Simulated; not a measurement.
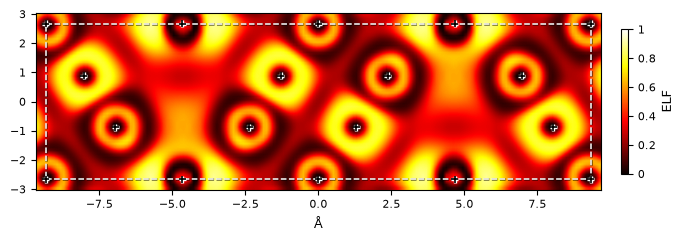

The ELF on a plane through atoms (crosses mark nuclei in the plane).

These are results of DFT PBE, scalar-relativistic, plane waves, PAW, not measurements.

Candidates:
A. Al, a = 4.04 Å, b = 4.04 Å, c = 4.04 Å, α = 90.00°, β = 90.00°, γ = 90.00°. Space group Fm-3m; a generated structure, not necessarily the stable one; computed without spin polarisation.
B. Ti3AlC2, a = 3.08 Å, b = 3.08 Å, c = 18.66 Å, α = 90.00°, β = 90.00°, γ = 120.00°. Space group P6₃/mmc; computed without spin polarisation.

Which candidate gave the map?

Answer. Candidate B: Ti3AlC2 on the (110) plane of the conventional cell, which holds Ti, Al and C. Ti–C (2.08 Å): the ELF peaks at about 0.80 in the valence shell of C, 0.7 Å from its nucleus, and is about 0.30 at the midpoint. Ti–Al (2.91 Å): the ELF is about 0.50 at the midpoint.

Time and hardware: of two timed runs behind this (PBE cell relaxation), the shorter took 2.2 s of wall time and the longer 2.6 min, on 4 to 8 threads of AMD EPYC 7R43 (Zen 3) or Intel Xeon 6975P-C (Granite Rapids). The hosts were shared with other jobs. The program was a development build.
